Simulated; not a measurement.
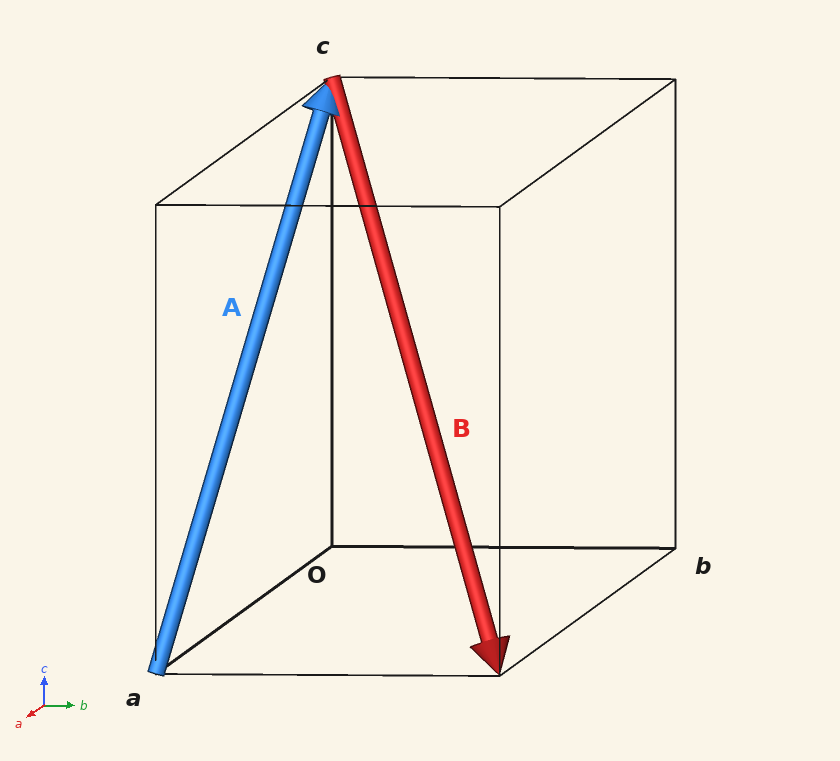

Each arrow starts at a corner of the unit cell and ends on its surface; where a tip isn't a corner, dashed lines run from it parallel to the axes. Crystal: BiTeBr, coordinates from a relaxation with the program, DFT, PBE-D3(BJ), plane waves, PAW. The drawing is computed from the coordinates (standard cell, symmetry found to 0.002 Å).

a = 4.277 Å, b = 4.277 Å, c = 6.472 Å, α = 90.00°, β = 90.00°, γ = 120.00°.

Q: Which lattice directions are drawn?

A: Arrow A runs from (1, 0, 0) to (0, 0, 1), so [−1 0 1], in four indices [−2 1 1 3]; Arrow B runs from (0, 0, 1) to (1, 1, 0), so [1 1 −1], in four indices [1 1 −2 −3].

Q: How long is the vector ua + vb + wc in each case, and what angles do the directions make?

A: A 7.758 Å; B 7.758 Å. A–B: 148.0°.

Q: In P3m1, No. 156, how many directions are equivalent to A (Laue class -3m, both senses counted)?

A: 12.

The PBE-D3(BJ) relaxation behind this (3 atoms in its input) took 15 s (wall time) on 2 threads of AMD EPYC 7R13 (Zen 3), with a peak memory of 0.51 GiB. The host was shared with other jobs. The program was a development build.
